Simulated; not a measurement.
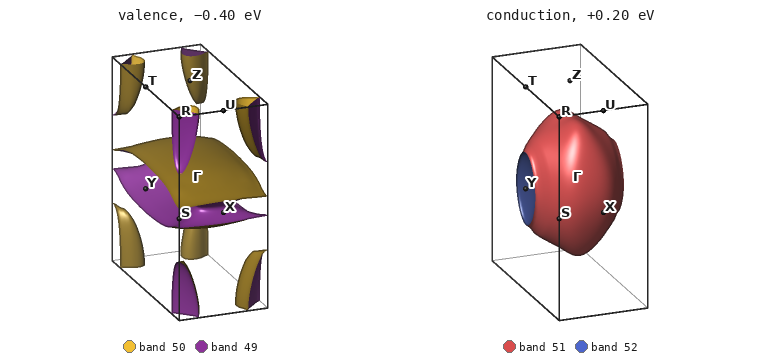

RbTe (Pbam): constant-energy surfaces at both band edges (energies from each edge).

The calculation used DFT PBE, scalar-relativistic, plane waves, PAW; levels and slopes on a dense k mesh at the converged density. No spin polarisation. Mesh 18×10×22, interpolated with the band slopes. The geometry was not relaxed. The cell comes from a database of computed structures, not from a measurement.

Masses come from a second pass at points close to the extrema; at the energies drawn a band may no longer be parabolic.

### Is the gap direct or indirect, and how large does the calculation make it?

The gap is indirect, 0.87 eV at this level of theory (semilocal functionals give gaps that are too small, and can reorder valleys that lie close).

### Give the valleys and their effective masses.

Valence band (extrema up to 0.40 eV from the edge): one maximum at Γ, principal masses 0.32, 1.09 and 1.35 mₑ; one maximum at R, 0.27 eV below the edge, two bands meeting there. Band 50 forms the valence edge; band 49 begins 0.20 eV lower (at Y). The surfaces also take in Y, X and S, where this band lies 0.20, 0.37 and 0.38 eV below its edge, so they needn't be separate pockets.
Conduction band (extrema up to 0.20 eV from the edge): two equivalent minima on the Γ–X line, principal masses 0.39, 1.33 and 1.97 mₑ. Band 51 forms the conduction edge; band 52 begins 0.08 eV higher (at Y). The surfaces also take in Y and Γ, where this band lies 0.08 and 0.16 eV above its edge, so they needn't be separate pockets.

Where one band's surface lies inside another's, the outer one hides all or part of it.

Spin-orbit coupling, left out here, can change the gap, its kind, the place of the band edges and the masses, since the compound holds Rb and Te.

The run behind this (8 atoms in its input) took 14 min on 2 threads of Arm Neoverse N1, with a peak memory of 2.8 GiB. The command was `dft run input.yaml --threads 2 --pin off --max-ram 5120MiB --backend cpu --events-out ev --progress --plain --runs-dir out`. The host was shared, so the time is rough. The program was a development build.
